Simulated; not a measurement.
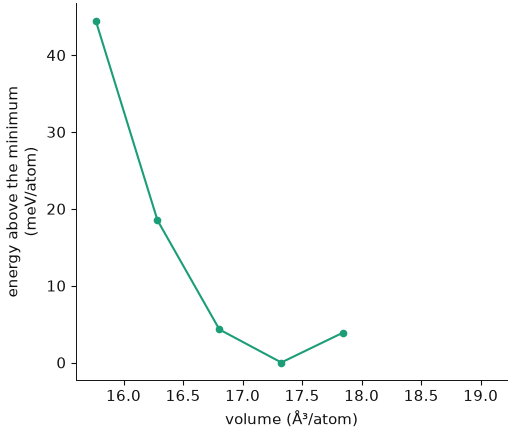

The figure shows the energy above the minimum against volume for CuBiSeO, space group P4/nmm (No. 129).

Cell as given: a = 3.916 Å, b = 3.916 Å, c = 9.037 Å, α = 90.00°, β = 90.00°, γ = 90.00°; 8 atoms.

How it was computed, with an electronic-structure code: third-order Birch-Murnaghan fit to density functional energies at scaled volumes of the given relaxed cell, shape and atoms relaxed at each volume (as far as symmetry leaves them free); energies count from the fitted minimum; plane waves with PAW datasets, Γ-centred k mesh. Level: r2SCAN, no spin polarisation.

- wave cutoff: 500 eV
- k mesh: 10×10×4
- occupations: Gaussian
- smearing width: 0.02 eV

The points at volume 18.364 Å³/atom and 19.057 Å³/atom are left out of the plot. What values does the calculation give there?

| volume (Å³/atom) | energy above the minimum (meV/atom) |
| --- | --- |
| 18.364 | 14.6 |
| 19.057 | 37.7 |

Limits of the calculation: a crossing between the sampled k points may be missed.

Wall times with 8 atoms in the input, where recorded: r2SCAN fixed-volume relaxation (6 runs), 2 to 2.8 min each; r2SCAN cell relaxation, 4.2 min. They ran on 2 threads of Intel Xeon 6975P-C (Granite Rapids). Each time covers all that its run computed. The hosts were shared, and the program was a development build.
